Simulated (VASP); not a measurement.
**Ga: 7 runs along one coordinate**

System: Ga (C2/c, 2 atoms in the cell).
Method: Kohn-Sham DFT of a periodic cell, PBE, VASP PAW PBE potentials, recommended, no spin polarisation (VASP 6.6.1).

The 7 runs differ only in the geometry, by an even scaling of the cell at fixed fractional positions. The structure derives from an entry of the Crystallography Open Database.

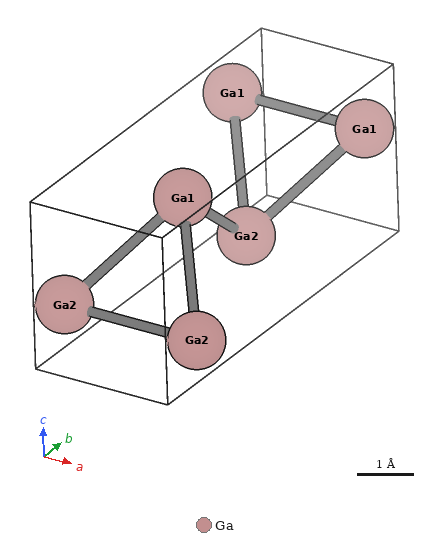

Figure 1. The structure of run 4 (ball-and-stick view of the cell 2 times as large as that of the calculation, set on its symmetry axes, seen at an oblique angle; atoms are numbered from 1 in the order of the input).

### INCAR of run 4
```
ALGO = Normal
EDIFF = 1E-7
ENCUT = 520
GGA = PE
ISIF = 2
ISMEAR = -1
LASPH = T
LCHARG = T
LELF = T
LREAL = F
LVHAR = T
LWAVE = F
NBANDS = 20
NELM = 100
PREC = Accurate
SIGMA = 0.05
```

### KPOINTS of run 4
```
k-points
0
Gamma
  10 10 8
```

### POSCAR of run 4
```
Ga
1.0
    1.3830000000     -4.0265000000      0.0000000000
    1.3830000000      4.0265000000      0.0000000000
   -0.1174474948      0.0000000000      3.3299294416
Ga
2
Direct
    0.1310000000      0.8690000000      0.7500000000
    0.8690000000      0.1310000000      0.2500000000
```

Command:
```bash
cat potpaw_PBE.64/Ga_d/POTCAR > POTCAR
mpirun -np 1 vasp_std > vasp.out
```

Lattice vectors (Å) and fractional positions of run 4:
```
   1.383000   -4.026500    0.000000
   1.383000    4.026500    0.000000
  -0.117447    0.000000    3.329929
Ga  0.131000  0.869000  0.750000
Ga  0.869000  0.131000  0.250000
```

Run 3 has the same physical settings and fractional positions; its lattice vectors (Å) are:
```
   1.373718   -3.999476    0.000000
   1.373718    3.999476    0.000000
  -0.116659    0.000000    3.307580
```

### Results, with one run withheld

| run | volume per atom (Å³) | free energy per atom, from the lowest run given (meV) | pressure (GPa) |
| --- | --- | --- | --- |
| 1 | 17.431 | 29.40 | 6.01 |
| 2 | 17.801 | 17.30 | 4.48 |
| 3 | 18.172 | ? | ? |
| 4 | 18.543 | 3.19 | 1.81 |
| 5 | 18.914 | 0.40 | 0.70 |
| 6 | 19.285 | 0.00 | −0.33 |
| 7 | 19.656 | 1.69 | −1.16 |

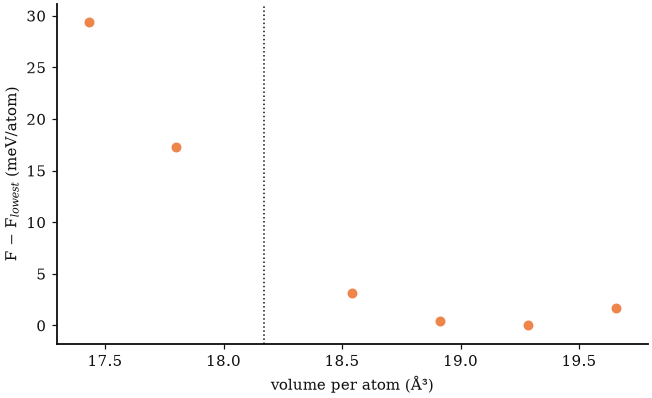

Figure 2. Free energy per atom of the runs given; the dotted line marks run 3.

What should run 3 give?

A cubic polynomial in V^(−2/3) (the Birch–Murnaghan form), fitted to the 6 runs given, misses them by under 0.01 meV per atom. With x = V^(−2/3) − 0.14257 Å⁻², it reads F = 2.8331 + 2026 x + 3.5468e+05 x² + 2.1682e+06 x³ (meV per atom). At run 3 it gives 8.70 meV per atom, and the run itself gives 8.70. The slope of the fit gives a pressure −dF/dV of 3.02 GPa there, and the run prints 3.06 GPa. The fit has its minimum at 19.165 Å³ per atom, where V d²F/dV² gives 48.6 GPa. Cell shape and fractional positions are held, so this is the stiffness under even scaling; the relaxed bulk modulus wasn't computed.

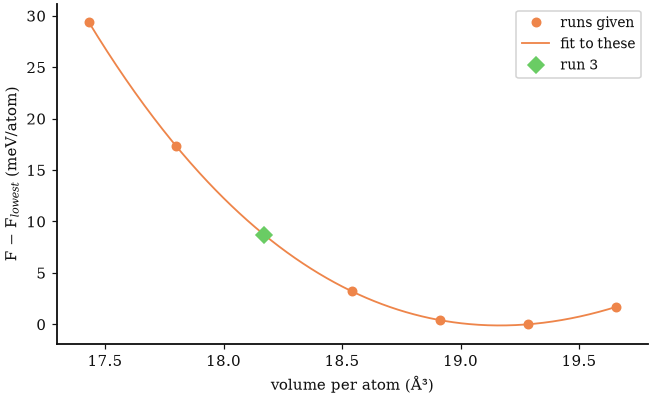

Figure 3. The fit and the withheld run.

### OSZICAR and lines of OUTCAR (run 3)
```
N       E                     dE             d eps       ncg     rms          rms(c)
DAV:   1     0.131595982230E+03    0.13160E+03   -0.13183E+04  9588   0.248E+03
DAV:   2     0.557289968394E+01   -0.12602E+03   -0.12287E+03  9352   0.385E+02
DAV:   3    -0.564693644425E+01   -0.11220E+02   -0.11157E+02 10236   0.945E+01
DAV:   4    -0.581384986385E+01   -0.16691E+00   -0.16681E+00 10420   0.127E+01
DAV:   5    -0.581666247536E+01   -0.28126E-02   -0.28125E-02 10380   0.162E+00    0.146E+00
DAV:   6    -0.577112459755E+01    0.45538E-01   -0.91546E-02 12312   0.508E+00    0.752E-01
DAV:   7    -0.576258925557E+01    0.85353E-02   -0.18166E-02 13016   0.189E+00    0.207E-01
DAV:   8    -0.576162556295E+01    0.96369E-03   -0.23288E-03 10088   0.670E-01    0.192E-02
DAV:   9    -0.576164227243E+01   -0.16709E-04   -0.10814E-04 10292   0.104E-01    0.790E-03
DAV:  10    -0.576164322407E+01   -0.95165E-06   -0.70466E-06 10120   0.303E-02    0.209E-03
DAV:  11    -0.576164314871E+01    0.75362E-07   -0.93139E-07 10580   0.115E-02
   1 F= -.57616431E+01 E0= -.57589120E+01  d E =-.546232E-02
[... from OUTCAR:]
  free energy    TOTEN  =        -5.76164315 eV
  energy without entropy =       -5.75618082  energy(sigma->0) =       -5.75891199
 E-fermi :   5.8473     XC(G=0): -11.1602     alpha+bet :-12.0693
  free  energy   TOTEN  =        -5.7616431487 eV
  energy  without entropy=       -5.7561808245  energy(sigma->0) =       -5.75891199
```

Wall-clock times with 2 atoms in the input: PBE equation of state (6 runs), 77 s to 1.8 min each; PBE single point, 1.7 min. They ran on one MPI rank of Intel Xeon Platinum 8488C (Sapphire Rapids). The times give a sense of scale, and aren't a controlled comparison. The hosts were shared with other jobs, which can slow a run.
